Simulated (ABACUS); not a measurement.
## Electronic-structure run of CuI (part 1 of 2)

CuI (4 atoms in the cell), computed with Kohn-Sham DFT of a periodic cell, PBEsol, PseudoDojo NC SR 0.5 PBE standard, no spin polarisation (ABACUS 3.10.1).

The structure derives from a Materials Project entry. It belongs to a series of runs on one base structure; here: bands on the converged density.

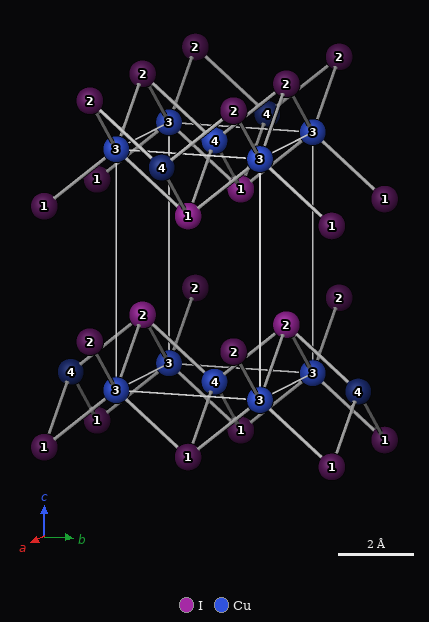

Figure 1. The structure (ball-and-stick view of the cell of the calculation, seen slightly off an axis; neighbours outside the cell are drawn fainter; atoms are numbered from 1 in the order of the input). An atom can appear more than once, as a periodic image.

## Input
```
INPUT_PARAMETERS
suffix              CuI
calculation         nscf
basis_type          pw
pseudo_dir          ./
symmetry            -1
dft_functional      pbesol
ecutwfc             92.0
pseudo_rcut         7
nspin               1
nbands              38
ks_solver           dav
smearing_method     fd
smearing_sigma      0.00367493
scf_thr             1e-08
scf_nmax            100
mixing_type         broyden
mixing_beta         0.7
init_chg            file
pw_diag_thr         1e-07
out_band            1
kpar                4
```

## File STRU
```
ATOMIC_SPECIES
I 126.9045 I.upf
Cu 63.5460 Cu.upf

LATTICE_CONSTANT
7.7293505951

LATTICE_VECTORS
1.0000000000 0.0000000000 0.0000000000
0.0000000000 1.0000000000 0.0000000000
0.0000000000 0.0000000000 1.6017466487

ATOMIC_POSITIONS
Cartesian

I
0.0
2
0.0000000000 0.5000000000 1.1901527960 1 1 1
0.5000000000 0.0000000000 0.4115938527 1 1 1

Cu
0.0
2
0.0000000000 0.0000000000 0.0000000000 1 1 1
0.5000000000 0.5000000000 0.0000000000 1 1 1
```

## File KPT
```
K_POINTS
12
Line
0.00000000 0.00000000 0.00000000 10 // G
0.00000000 0.50000000 0.00000000 10 // X
0.50000000 0.50000000 0.00000000 10 // M
0.00000000 0.00000000 0.00000000 10 // G
0.00000000 0.00000000 0.50000000 10 // Z
0.00000000 0.50000000 0.50000000 10 // R
0.50000000 0.50000000 0.50000000 10 // A
0.00000000 0.00000000 0.50000000 1 // Z
0.00000000 0.50000000 0.00000000 10 // X
0.00000000 0.50000000 0.50000000 1 // R
0.50000000 0.50000000 0.00000000 10 // M
0.50000000 0.50000000 0.50000000 1 // A
```

Hardware: 4 threads of Intel Xeon @ 2.50GHz (Skylake/Cascade Lake), 32 GiB of memory available, shared host.

Command:
```bash
OMP_NUM_THREADS=1 mpirun -np 4 abacus > log
```

## What the program printed
```
ABACUS v3.10.1

               Atomic-orbital Based Ab-initio Computation at UStc

 ------------------------------------------------------------------------------------

 READING GENERAL INFORMATION
                           global_out_dir = OUT.CuI/
                           global_in_card = INPUT
                               pseudo_dir = ./
                              orbital_dir =
                                    DSIZE = 4
                                    GSIZE = 1

 READING UNITCELL INFORMATION
                                    ntype = 2
                  lattice constant (Bohr) = 7.72935
              lattice constant (Angstrom) = 4.09019

 READING ATOM TYPE 1
                               atom label = I
                      L=0, number of zeta = 1
                      L=1, number of zeta = 1
                      L=2, number of zeta = 1
             number of atom for this type = 2

 READING ATOM TYPE 2
                               atom label = Cu
                      L=0, number of zeta = 1
                      L=1, number of zeta = 1
                      L=2, number of zeta = 1
             number of atom for this type = 2

                        TOTAL ATOM NUMBER = 4
CARTESIAN COORDINATES ( UNIT =       7.729350595100 Bohr ).
    atom                   x                   y                   z     mag                  vx                  vy                  vz
tauc_I1            0.0000000000        0.5000000000        1.1901527960  0.0000        0.0000000000        0.0000000000        0.0000000000
tauc_I2            0.5000000000        0.0000000000        0.4115938527  0.0000        0.0000000000        0.0000000000        0.0000000000
tauc_Cu1            0.0000000000        0.0000000000        0.0000000000  0.0000        0.0000000000        0.0000000000        0.0000000000
tauc_Cu2            0.5000000000        0.5000000000        0.0000000000  0.0000        0.0000000000        0.0000000000        0.0000000000

                          Volume (Bohr^3) = 739.644
                             Volume (A^3) = 109.604

 Lattice vectors: (Cartesian coordinate: in unit of a_0)
                   +1                  +0                  +0
                   +0                  +1                  +0
                   +0                  +0            +1.60175
 Reciprocal vectors: (Cartesian coordinate: in unit of 2 pi/a_0)
                   +1                  -0                  +0
                   -0                  +1                  -0
                   +0                  -0           +0.624318
 The esolver type has been set to : ksdft_pw

                PAO radial cut off (Bohr) = 7

 Read in pseudopotential file is I.upf
                     pseudopotential type = NC
          exchange-correlation functional = PBE
                 nonlocal core correction = 1
                        valence electrons = 7
                                     lmax = 3
                           number of zeta = 2
                     number of projectors = 8
                           L of projector = 0
                           L of projector = 0
                           L of projector = 1
                           L of projector = 1
                           L of projector = 2
                           L of projector = 2
                           L of projector = 3
                           L of projector = 3
 XC functional updated to : pbesol
          exchange-correlation functional = PBESOL
                PAO radial cut off (Bohr) = 7

 Read in pseudopotential file is Cu.upf
                     pseudopotential type = NC
          exchange-correlation functional = PBE
                 nonlocal core correction = 1
                        valence electrons = 19
                                     lmax = 2
                           number of zeta = 4
                     number of projectors = 6
                           L of projector = 0
                           L of projector = 0
                           L of projector = 1
                           L of projector = 1
                           L of projector = 2
                           L of projector = 2
 XC functional updated to : pbesol
          exchange-correlation functional = PBESOL
     initial pseudo atomic orbital number = 28

 SETUP THE ELECTRONS NUMBER
             electron number of element I = 7
       total electron number of element I = 14
            electron number of element Cu = 19
      total electron number of element Cu = 38
            AUTOSET number of electrons:  = 52
                           occupied bands = 26
                                   NBANDS = 38
                                   NLOCAL = 36

%%%%%%%%%%%%%%%%%%%%%%%%%%%%%%%%%%%%%%%%%%%%%%%%%%%%%%%%%%%%%%%%%%%%%%%%%%%%%%%%%%%%%%%%%%%%%%%%%%%%%%%%%%
 Warning: the number of valence electrons in pseudopotential > 11 for Cu: [Ar] 3d10 4s1
 Pseudopotentials with additional electrons can yield (more) accurate outcomes, but may be less efficient.
 If you're confident that your chosen pseudopotential is appropriate, you can safely ignore this warning.
%%%%%%%%%%%%%%%%%%%%%%%%%%%%%%%%%%%%%%%%%%%%%%%%%%%%%%%%%%%%%%%%%%%%%%%%%%%%%%%%%%%%%%%%%%%%%%%%%%%%%%%%%%

 SETUP THE PLANE WAVE BASIS
 energy cutoff for charge/potential (unit:Ry) = 368
            fft grid for charge/potential = [ 48, 48, 75 ]
                        fft grid division = [ 1, 1, 1 ]
        big fft grid for charge/potential = [ 48, 48, 75 ]
                                     nbxx = 172800
                                     nrxx = 172800

 SETUP PLANE WAVES FOR CHARGE/POTENTIAL
                    number of plane waves = 88223
                         number of sticks = 1749

 PARALLEL PW FOR CHARGE/POTENTIAL
     PROC   COLUMNS(POT)             PW
        1           1749          88223
 --------------- sum -------------------
        1           1749          88223
                            number of |g| = 5188
                                  max |g| = 556.8
                                  min |g| = 0

----------- Double Check Mixing Parameters Begin ------------
mixing_type: broyden
mixing_beta: 0.7
mixing_gg0: 1
mixing_gg0_min: 0.1
mixing_ndim: 8
----------- Double Check Mixing Parameters End ------------

 SETUP K-POINTS
                                    nspin = 1
                                   nkstot = 93
K-POINTS DIRECT COORDINATES
 KPOINTS    DIRECT_X    DIRECT_Y    DIRECT_Z  WEIGHT
       1  0.00000000  0.00000000  0.00000000  1.0000
       2  0.00000000  0.05000000  0.00000000  1.0000
       3  0.00000000  0.10000000  0.00000000  1.0000
       4  0.00000000  0.15000000  0.00000000  1.0000
       5  0.00000000  0.20000000  0.00000000  1.0000
       6  0.00000000  0.25000000  0.00000000  1.0000
       7  0.00000000  0.30000000  0.00000000  1.0000
       8  0.00000000  0.35000000  0.00000000  1.0000
       9  0.00000000  0.40000000  0.00000000  1.0000
      10  0.00000000  0.45000000  0.00000000  1.0000
      11  0.00000000  0.50000000  0.00000000  1.0000
      12  0.05000000  0.50000000  0.00000000  1.0000
      13  0.10000000  0.50000000  0.00000000  1.0000
      14  0.15000000  0.50000000  0.00000000  1.0000
      15  0.20000000  0.50000000  0.00000000  1.0000
      16  0.25000000  0.50000000  0.00000000  1.0000
      17  0.30000000  0.50000000  0.00000000  1.0000
      18  0.35000000  0.50000000  0.00000000  1.0000
      19  0.40000000  0.50000000  0.00000000  1.0000
      20  0.45000000  0.50000000  0.00000000  1.0000
      21  0.50000000  0.50000000  0.00000000  1.0000
      22  0.45000000  0.45000000  0.00000000  1.0000
      23  0.40000000  0.40000000  0.00000000  1.0000
      24  0.35000000  0.35000000  0.00000000  1.0000
      25  0.30000000  0.30000000  0.00000000  1.0000
      26  0.25000000  0.25000000  0.00000000  1.0000
      27  0.20000000  0.20000000  0.00000000  1.0000
      28  0.15000000  0.15000000  0.00000000  1.0000
      29  0.10000000  0.10000000  0.00000000  1.0000
      30  0.05000000  0.05000000  0.00000000  1.0000
[... 63 further k points ...]

           k-point number in this process = 24
       minimum distributed K point number = 23

[... K-POINTS CARTESIAN COORDINATES: 24 rows ...]

[... K-POINTS DIRECT COORDINATES: 24 rows ...]

 SETUP PLANE WAVES FOR WAVE FUNCTIONS
     energy cutoff for wavefunc (unit:Ry) = 92
              fft grid for wave functions = [ 48, 48, 75 ]
                    number of plane waves = 13177
                         number of sticks = 489

 PARALLEL PW FOR WAVE FUNCTIONS
     PROC   COLUMNS(POT)             PW
        1            489          13177
 --------------- sum -------------------
        1            489          13177

 SETUP NONLOCAL PSEUDOPOTENTIALS IN PLANE WAVE BASIS
 I non-local projectors:
 projector 1 L=0
 projector 2 L=0
 projector 3 L=1
 projector 4 L=1
 projector 5 L=2
 projector 6 L=2
 projector 7 L=3
 projector 8 L=3
 Cu non-local projectors:
 projector 1 L=0
 projector 2 L=0
 projector 3 L=1
 projector 4 L=1
 projector 5 L=2
 projector 6 L=2
      TOTAL NUMBER OF NONLOCAL PROJECTORS = 100

 Init Non-Local PseudoPotential table :
 Init Non-Local-Pseudopotential done.

                                     npwx = 11052

 Make real space PAO into reciprocal space.
       max mesh points in Pseudopotential = 701
     dq(describe PAO in reciprocal space) = 0.01
                                    max q = 1155

 number of pseudo atomic orbitals for I is 2
WARNING: norm of atomic wavefunction # 1 of atomic type I is 0.999992, renormalized
WARNING: norm of atomic wavefunction # 2 of atomic type I is 0.99941, renormalized

 number of pseudo atomic orbitals for Cu is 4
WARNING: norm of atomic wavefunction # 3 of atomic type Cu is 0.99994, renormalized
WARNING: norm of atomic wavefunction # 4 of atomic type Cu is 0.995767, renormalized

 -------------------------------------------
 NONSELF-CONSISTENT
 -------------------------------------------
                                 init_chg = file
 try to read charge from file
 Read in the charge density: OUT.CuI//CuI-CHARGE-DENSITY.restart

 PW ALGORITHM --------------- ION=   1  ELEC=   1--------------------------------

 k(1/93) Iter steps (avg)=18 threshold=1e-07

 k(2/93) Iter steps (avg)=17 threshold=1e-07
 k(3/93) Iter steps (avg)=18 threshold=1e-07
 k(4/93) Iter steps (avg)=18 threshold=1e-07
 k(5/93) Iter steps (avg)=18 threshold=1e-07
 k(6/93) Iter steps (avg)=17 threshold=1e-07
 k(7/93) Iter steps (avg)=18 threshold=1e-07
 k(8/93) Iter steps (avg)=18 threshold=1e-07
 k(9/93) Iter steps (avg)=18 threshold=1e-07
 k(10/93) Iter steps (avg)=19 threshold=1e-07
 k(11/93) Iter steps (avg)=19 threshold=1e-07
 k(12/93) Iter steps (avg)=20 threshold=1e-07
 k(13/93) Iter steps (avg)=21 threshold=1e-07
 k(14/93) Iter steps (avg)=21 threshold=1e-07
 k(15/93) Iter steps (avg)=18 threshold=1e-07

 k(16/93) Iter steps (avg)=16 threshold=1e-07
 k(17/93) Iter steps (avg)=15 threshold=1e-07
 k(18/93) Iter steps (avg)=15 threshold=1e-07
 k(19/93) Iter steps (avg)=17 threshold=1e-07
 k(20/93) Iter steps (avg)=18 threshold=1e-07
 k(21/93) Iter steps (avg)=17 threshold=1e-07
 k(22/93) Iter steps (avg)=22 threshold=1e-07
 k(23/93) Iter steps (avg)=18 threshold=1e-07
 k(24/93) Iter steps (avg)=17 threshold=1e-07
[... levels at 24 k points of this process ...]
```
